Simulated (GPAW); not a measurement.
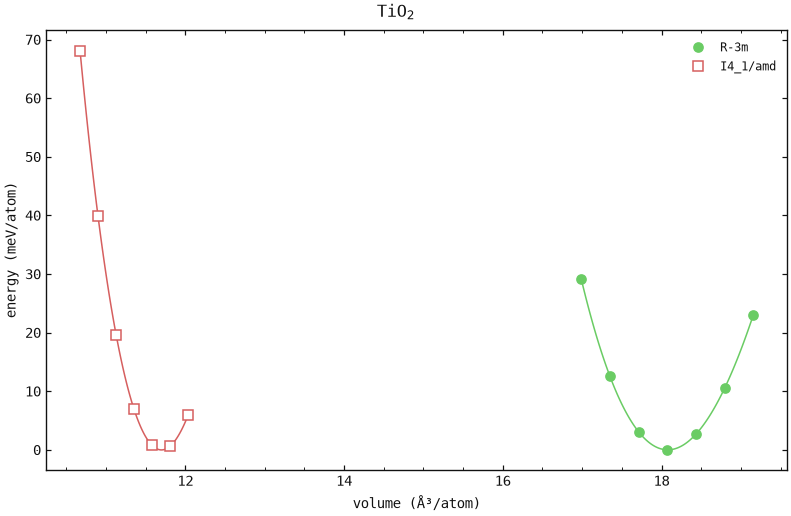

Plotted: energy against volume, with one curve for each structure, for TiO₂. Each energy curve has its own zero, so the curves don't rank the structures.

Computed with GPAW 26.7.0: PAW DFT in plane waves, on a grid or in atomic orbitals, no spin polarisation; energies at scaled volumes of the given cell, shape and fractions fixed, counted from the fit's minimum, third-order Birch-Murnaghan fit. Level: PBE.

occupations Fermi–Dirac; smearing width 0.05 eV; potentials GPAW PAW data sets (gpaw data 1.2.1); wave cutoff 800 eV.

Settings that differ: R-3m: k mesh 10×10×10; I4_1/amd: k mesh 7×7×7.

**Order the curves by fitted equilibrium volume, smallest first.**

I4_1/amd 11.699, R-3m 18.079 Å³/atom.

**Order the curves by fitted bulk modulus, smallest first.**

R-3m 127.2, I4_1/amd 207.2 GPa.

Keep in mind: the atomic fractions, and in a volume scan the shape, are frozen while scaling, which makes layered, chain and framework solids too stiff.

Run times: of two timed runs behind this (PBE equation of state; inputs of 3 to 6 atoms), the shorter took 6.5 min of wall time and the longer 29 min, on 1 to 4 threads or MPI ranks of Intel Xeon Platinum 8375C (Ice Lake) or Intel Xeon Platinum 8581C (Emerald Rapids). The hosts were shared with other jobs, which can slow a run.
